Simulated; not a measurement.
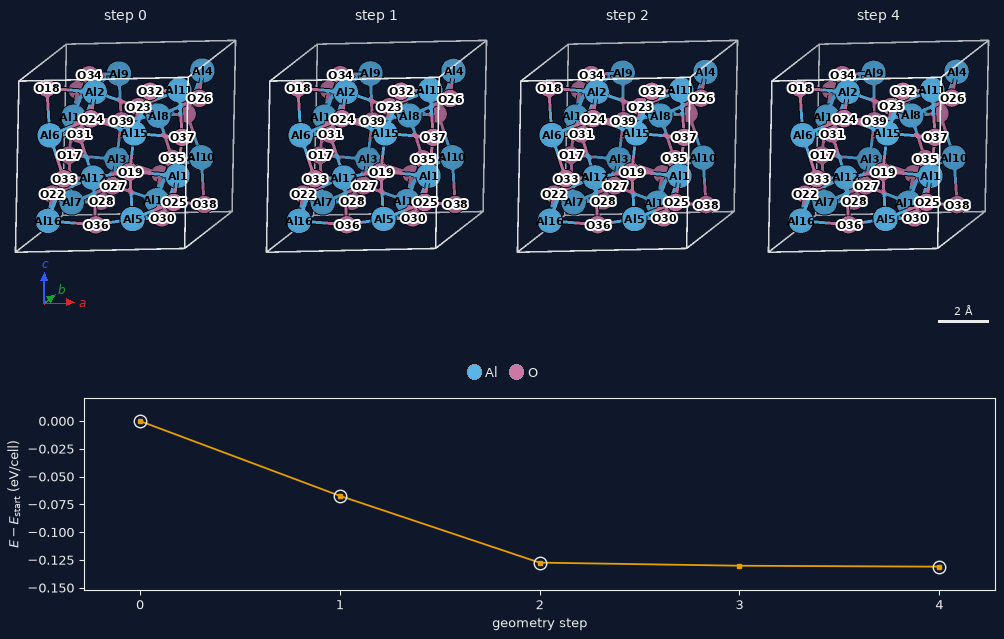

Frames of a relaxation of a defect cell of composition Al₁₆O₂₃, marked on the history of the run. The picture is a ball-and-stick view of the cell of the calculation, seen slightly off an axis.

Level of theory: DFT PBEsol, scalar-relativistic, plane waves, PAW. Settings: plane-wave cutoff 420 eV; k-point mesh 2 × 2 × 2; occupations gaussian; smearing width 0.02 eV; mesh shifted by (0.5, 0.5, 0.5); collinear spin; atoms relaxed in a fixed cell; force threshold 0.03 eV/Å; at most 40 steps.

### Describe the path.

After 4 geometry steps the energy has fallen by 0.131 eV per cell of the calculation. Largest force component: 1 eV/Å at the start, 0.0054 eV/Å at the end. The largest move is that of an Al atom, 0.13 Å along [−1 1 −2]. By element the largest moves are Al 0.13 Å, O 0.02 Å. The cell stays as it was. Some distances before and after: Al–O 1.956 → 2.069 Å, Al–O 1.998 → 2.070 Å, Al–O 1.902 → 1.846 Å, Al–O 2.010 → 1.965 Å. Among the angles between lasting bonds that change: O–Al–O 165.4° → 159.1°, O–Al–O 87.3° → 83.2°, O–Al–O 163.1° → 159.0°. The program noted that the starting moments weren't kept. The run took 18 s on 8 threads of INTEL(R) XEON(R) PLATINUM 8581C CPU @ 2.30GHz (Emerald Rapids), on a shared host, peak memory 1.8 GiB. From step 0 to 1: an Al atom moves most (0.04 Å), energy −67.3 meV per cell of the calculation. From step 1 to 2: an Al atom moves most (0.09 Å), energy −60.1 meV per cell of the calculation. From step 2 to 4: energy −3.6 meV per cell of the calculation.

Limits of the set-up: the periodic images lie only 7.0 Å apart, so the values are limited by the cell's size.
